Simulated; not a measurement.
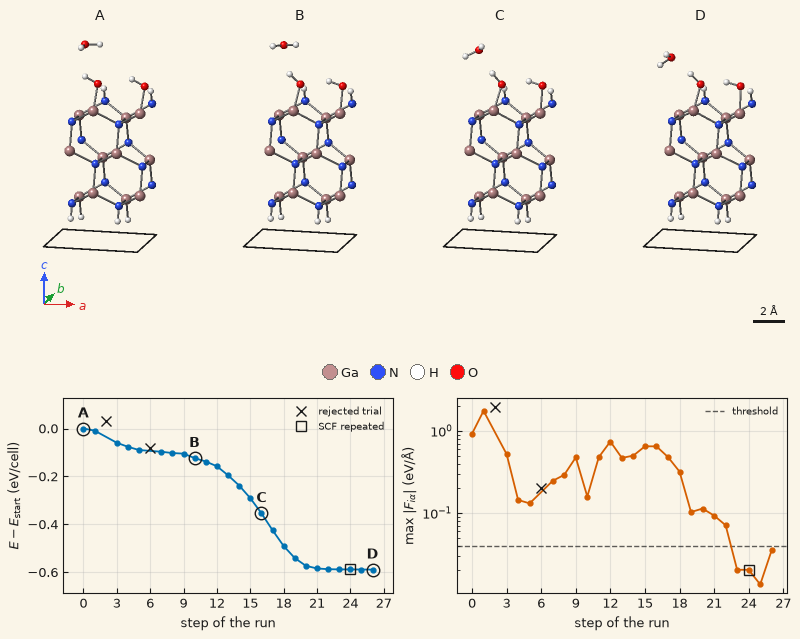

Frames of a constrained relaxation of a slab of composition Ga12H10N12O3 (cut from the P6_3mc phase), marked on the history of the run. Style: ball-and-stick. Shown: the cell of the calculation, outlined in the plane, without the vacuum (origin shifted), slightly off an axis.

Case: 1 H2O a cell, flat, over a top H site. The slab is the (1 0 0) face of GaN with H2O on it. 12 atoms are held fixed.

All numbers below come from DFT PBE+D3(BJ), scalar-relativistic, plane waves, PAW.

The input:
```yaml
crystal:
  lattice:
    - [6.3931260394, 0.0, 0.0]
    - [0.0, 5.2085710381, 0.0]
    - [0.0, 0.0, 28.1261521895]
  atoms:
    - { symbol: Ga, position: [0.5, 0.000811033, 0.3364768261] }
    - { symbol: Ga, position: [0.0, 0.000811033, 0.3364768261] }
    - { symbol: "N", position: [0.5, 0.624188967, 0.3364768261] }
    - { symbol: "N", position: [0.0, 0.624188967, 0.3364768261] }
    - { symbol: Ga, position: [0.75, 0.500811033, 0.3692850202] }
    - { symbol: Ga, position: [0.25, 0.500811033, 0.3692850202] }
    - { symbol: "N", position: [0.75, 0.124188967, 0.3692850202] }
    - { symbol: "N", position: [0.25, 0.124188967, 0.3692850202] }
    - { symbol: Ga, position: [0.75, 0.000811033, 0.4349014084] }
    - { symbol: Ga, position: [0.25, 0.000811033, 0.4349014084] }
    - { symbol: "N", position: [0.75, 0.624188967, 0.4349014084] }
    - { symbol: "N", position: [0.25, 0.624188967, 0.4349014084] }
    - { symbol: Ga, position: [-2.60801e-05, 0.4994911856, 0.4680740312] }
    - { symbol: Ga, position: [0.4999739199, 0.4994911856, 0.4680740312] }
    - { symbol: "N", position: [2.87575e-05, 0.1231463594, 0.4683210666] }
    - { symbol: "N", position: [0.5000287575, 0.1231463594, 0.4683210666] }
    - { symbol: Ga, position: [-4.48916e-05, -0.0028815352, 0.5335313884] }
    - { symbol: Ga, position: [0.4999551084, -0.0028815352, 0.5335313884] }
    - { symbol: "N", position: [-0.000467905, 0.6230106332, 0.5334910032] }
    - { symbol: "N", position: [0.499532095, 0.6230106332, 0.5334910032] }
    - { symbol: Ga, position: [0.249871053, 0.5062915328, 0.567441422] }
    - { symbol: Ga, position: [0.749871053, 0.5062915328, 0.567441422] }
    - { symbol: "N", position: [0.2498222895, 0.1291510454, 0.5652347481] }
    - { symbol: "N", position: [0.7498222895, 0.1291510454, 0.5652347481] }
    - { symbol: H, position: [0.500005396, 0.0969056484, 0.2832077651] }
    - { symbol: H, position: [5.396e-06, 0.0969056484, 0.2832077651] }
    - { symbol: H, position: [0.4999919511, 0.5571842821, 0.3022441156] }
    - { symbol: H, position: [-8.0489e-06, 0.5571842821, 0.3022441156] }
    - { symbol: O, position: [0.2704398884, 0.6451312456, 0.6275539094] }
    - { symbol: O, position: [0.7704398884, 0.6451312456, 0.6275539094] }
    - { symbol: H, position: [0.1365719426, 0.6323772885, 0.6440016756] }
    - { symbol: H, position: [0.6365719426, 0.6323772885, 0.6440016756] }
    - { symbol: H, position: [0.2516268833, 0.0496560279, 0.5988426287] }
    - { symbol: H, position: [0.7516268833, 0.0496560279, 0.5988426287] }
    - { symbol: O, position: [0.1365719426, 0.6323772885, 0.7215096115] }
    - { symbol: H, position: [0.2871525536, 0.676892368, 0.7215096115] }
    - { symbol: H, position: [0.1339609993, 0.4422744885, 0.7215096115] }
basis:
  ecutwfc: 420
kpoints:
  mp_grid: { grid: [3, 3, 1] }
hamiltonian:
  xc: pbe
  dispersion: d3bj
scf:
  occupations: { method: gaussian, width: 0.05 }
output:
  forces: true
  eigenvalues: true
  write_density: true
  write_potential: true
  elf: true
  volumetric_format: npy
relax:
  adjacent_minimum: "off"
  f_tol: 0.04
  max_steps: 100
  constraints: [{ sites: [0, 1, 2, 3, 4, 5, 6, 7, 8, 9, 10, 11] }]
efield:
  axis: 3
  dipole_correction: true
  ramp_width: 0.04
```

Run as
```bash
dft run input.yaml --threads 4 --pin off --max-ram 10240MiB --backend cpu --events-out ev --progress --plain --runs-dir out
```

Question: Describe the path.

Answer: After 23 accepted moves (26 points after the start) the energy has fallen by 0.589 eV per cell of the calculation. The largest force component left free by the constraints goes from 0.92 to 0.035 eV/Å. The line search rejected the trial steps at points 2, 6 of the run, counted from 0. 1 step only repeated the SCF at the same geometry. H36 moves most: 2.52 Å at 80° to the normal (−c side). Largest moves by element: H 2.52 Å, O 1.25 Å, N 0.03 Å, Ga 0.02 Å. The lattice vectors keep their values. Near-neighbour distances that change, for instance: O29–H31 0.975 → 0.998 Å, O35–H36 0.990 → 0.968 Å, Ga13–N19 1.949 → 1.965 Å, Ga14–N20 1.949 → 1.934 Å. Bond angles that change, for instance: N20–Ga22–O30 112.5° → 106.3°, N19–Ga22–O30 105.5° → 111.6°, Ga21–O29–H31 110.2° → 115.6°. The run took 29 min on 4 threads of AMD EPYC (Zen 3), with other jobs on the host, peak memory 3.1 GiB. From step 0 to 10: H36 moves most (0.73 Å), energy −0.123 eV per cell of the calculation. From step 10 to 16: H37 moves most (1.13 Å), energy −0.230 eV per cell of the calculation. From step 16 to 26: H36 moves most (1.13 Å), energy −0.236 eV per cell of the calculation.

| step | E − E(0), meV/atom | largest force component, eV/Å | note |
| --- | --- | --- | --- |
| 0 | 0.00 | 0.9217 |  |
| 1 | -0.23 | 1.7500 |  |
| 2 | 0.80 | 1.9701 | rejected |
| 3 | -1.60 | 0.5217 |  |
| 4 | -2.06 | 0.1443 |  |
| 5 | -2.42 | 0.1310 |  |
| 6 | -2.24 | 0.2004 | rejected |
| 7 | -2.62 | 0.2465 |  |
| 8 | -2.76 | 0.2915 |  |
| 9 | -2.83 | 0.4750 |  |
| 10 | -3.34 | 0.1588 |  |
| 11 | -3.72 | 0.4792 |  |
| 12 | -4.25 | 0.7411 |  |
| 13 | -5.27 | 0.4681 |  |
| 14 | -6.43 | 0.5001 |  |
| 15 | -7.85 | 0.6486 |  |
| 16 | -9.55 | 0.6477 |  |
| 17 | -11.46 | 0.4800 |  |
| 18 | -13.25 | 0.3195 |  |
| 19 | -14.61 | 0.1027 |  |
| 20 | -15.49 | 0.1134 |  |
| 21 | -15.79 | 0.0932 |  |
| 22 | -15.87 | 0.0711 |  |
| 23 | -15.89 | 0.0204 |  |
| 24 | -15.89 | 0.0204 | same geometry, SCF repeated |
| 25 | -15.90 | 0.0135 |  |
| 26 | -15.92 | 0.0354 |  |

Limits of the set-up: the periodic images lie only 5.2 Å apart, so the values are limited by the cell's size.
